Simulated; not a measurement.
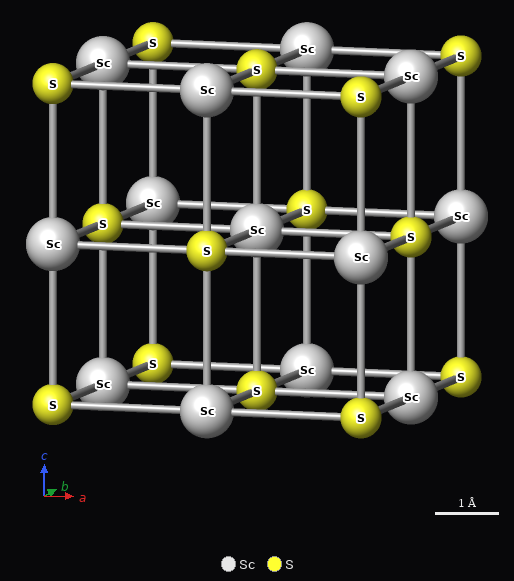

Phonons of solid ScS, space group Fm-3m (No. 225), at the zone centre. A ball-and-stick model of the conventional cell (4 times the calculation's cell), seen slightly off an axis. Lengths and directions refer to the drawn axes.

The calculation used DFT PBEsol, scalar-relativistic, plane waves, PAW. (plane-wave cutoff 420 eV; k-point mesh 14 × 14 × 14; occupations fermi dirac; smearing width 0.15 eV; no spin polarisation)

The frequencies depend somewhat on the k-mesh and the smearing.

Question: List the optical modes.

Answer: The calculation's cell holds 2 atoms, so there are 3 optical modes, in 1 level. The optical modes span T₁u. No level is unstable.

| level | symmetry | frequency (cm⁻¹) | activity |
| --- | --- | --- | --- |
| 1 | T₁u | 321 | infrared-active |

The crystal is a metal, so free carriers screen the infrared response.

The displacement patterns (one member of each degenerate set):

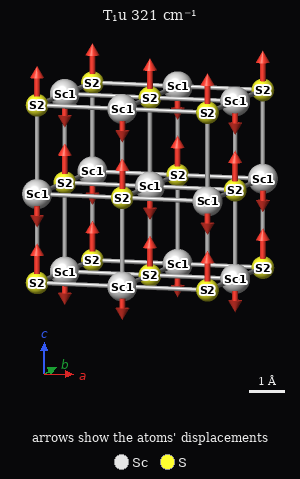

The PBEsol phonon run behind this took 31 s (wall time) on one thread of Intel Xeon Platinum 8259CL (Skylake/Cascade Lake), with a peak memory of 0.71 GiB. The host was shared, so the time is rough. The program was a development build.
